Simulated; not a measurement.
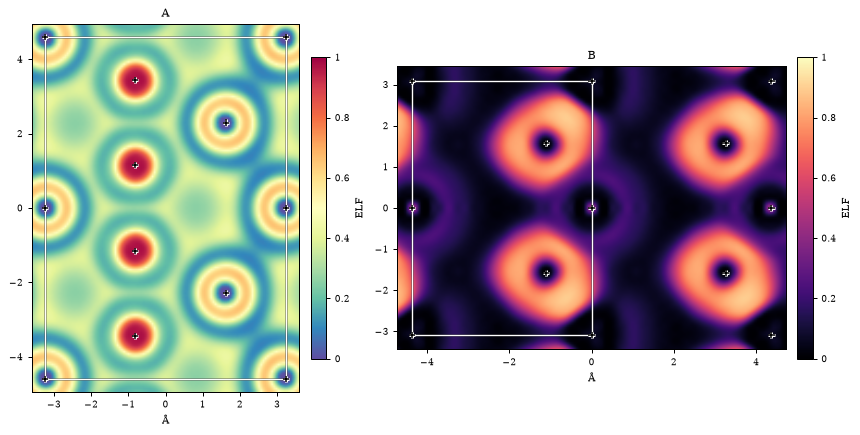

The electron localisation function of 2 systems, each on a plane through atoms (crosses mark nuclei in the plane).

Level of theory: DFT LDA, scalar-relativistic, plane waves, PAW.

System 1: TiCo₂, the (101) plane of the conventional cell. Space group Fd-3m; computed without spin polarisation.

```
Ti Co
1.0
     6.49483    0.00000    0.00000
     0.00000    6.49483    0.00000
     0.00000    0.00000    6.49483
Ti Co
8 16
Direct
  0.00000 0.00000 0.00000
  0.50000 0.50000 0.00000
  0.50000 0.00000 0.50000
  0.00000 0.50000 0.50000
  0.25000 0.25000 0.25000
  0.75000 0.75000 0.25000
  0.75000 0.25000 0.75000
  0.25000 0.75000 0.75000
  0.62500 0.12500 0.12500
  0.12500 0.62500 0.12500
  0.12500 0.12500 0.62500
  0.62500 0.62500 0.62500
  0.62500 0.37500 0.37500
  0.12500 0.87500 0.37500
  0.12500 0.37500 0.87500
  0.62500 0.87500 0.87500
  0.87500 0.37500 0.12500
  0.37500 0.87500 0.12500
  0.37500 0.37500 0.62500
  0.87500 0.87500 0.62500
  0.87500 0.12500 0.37500
  0.37500 0.62500 0.37500
  0.37500 0.12500 0.87500
  0.87500 0.62500 0.87500
```

System 2: Al₃GaN₄, the (011) plane of the conventional cell. Space group P-43m; a cell that goes back to a database of computed crystals (as listed there, or changed since), not necessarily the ambient phase.

```
Al Ga N
1.0
     4.37022    0.00000    0.00000
     0.00000    4.37022    0.00000
     0.00000    0.00000    4.37022
Al Ga N
3 1 4
Direct
  0.50000 0.50000 0.00000
  0.50000 0.00000 0.50000
  0.00000 0.50000 0.50000
  0.00000 0.00000 0.00000
  0.74489 0.74489 0.25511
  0.74489 0.25511 0.74489
  0.25511 0.74489 0.74489
  0.25511 0.25511 0.25511
```

> Which map belongs to which system?

Panel A is system 1, TiCo₂: the plane holds Ti and Co. Co–Co (2.30 Å): the ELF is about 0.25 at the midpoint: no shared electron pair shows on this line. Panel B is system 2, Al₃GaN₄: the plane holds Al, Ga and N. Al–N (1.88 Å): the ELF peaks at about 0.90 between the atoms: a shared but strongly polarised pair.

Cost: of two timed runs behind this (LDA cell relaxation; inputs of 6 to 8 atoms), the shorter needed 20 s of wall time and the longer 33 s, on 2 threads of virtual AMD Turin (Zen 5). Launch command: `dft run input.yaml --threads 2 --pin off --max-ram 6144MiB --backend cpu --events-out ev --progress --plain --runs-dir out`. The hosts were shared, and the program was a development build.
